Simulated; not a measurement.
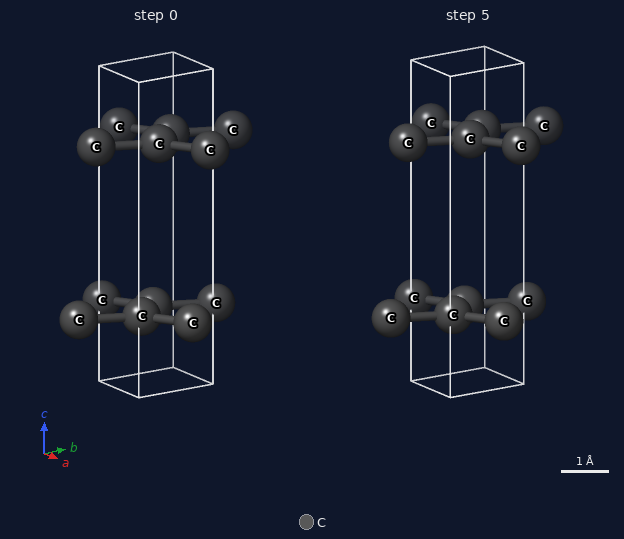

The structure of crystalline C (set up in Fmmm) before (left) and after (right) a relaxation, at one scale.

A ball-and-stick model of the cell of the calculation, seen slightly off an axis.

Case: volume × 1.03, shape and atoms relaxed.

These are results of an electronic-structure code, DFT PBE+D3(BJ), scalar-relativistic, plane waves, PAW, not measurements.

Input file:
```yaml
crystal:
  lattice:
    - [1.2449754262, -2.1552776532, 0.0]
    - [1.2449754262, 2.1552776532, 0.0]
    - [0.0, 0.0, 6.8663048012]
  atoms:
    - { symbol: C, position: [0.0833101795, 0.9166898205, 0.7499969872] }
    - { symbol: C, position: [0.5833101795, 0.4166898205, 0.2500030128] }
    - { symbol: C, position: [0.9166898205, 0.0833101795, 0.2500030128] }
    - { symbol: C, position: [0.4166898205, 0.5833101795, 0.7499969872] }
basis:
  ecutwfc: 420
kpoints:
  mp_grid: { grid: [18, 18, 6] }
hamiltonian:
  xc: pbe
  dispersion: d3bj
scf:
  occupations: { method: gaussian, width: 0.1 }
output:
  forces: true
  stress: true
  eigenvalues: true
relax:
  adjacent_minimum: "off"
  f_tol: 0.01
  max_steps: 30
  cell: { stress_tol: 0.1, fix: [volume] }
```

Command:
```bash
dft run input.yaml --threads 1 --pin off --max-ram 2560MiB --backend cpu --events-out ev --progress --plain --runs-dir out
```

Summarise the run.

No atom moves by more than 0.005 Å relative to the cell. The drawn cell changes at constant volume: a = b 2.489 → 2.466 Å (−0.9 %), c 6.866 → 6.993 Å (+1.8 %). Near-neighbour distances that change, for instance: C1–C4 1.437 → 1.424 Å. The space group stays Fmmm (No. 69). After 3 accepted moves (5 points after the start) the energy has fallen by 24.9 meV per cell of the calculation. The largest force component goes from 0.00087 to 0.00011 eV/Å. Pressure: −8.09 GPa at the start and −0.79 GPa at the end. The SCF was repeated twice at an unchanged geometry on a basis and grid sized afresh for the cell, which shifted the energy by 0.8 meV per cell of the calculation at most.

Cost: the PBE+D3(BJ) fixed-volume relaxation behind this (4 atoms in its input) took 70 s (wall time) on one thread of AMD EPYC (Zen 3), with a peak memory of 0.46 GiB. The host was shared with other jobs. The program was a development build.
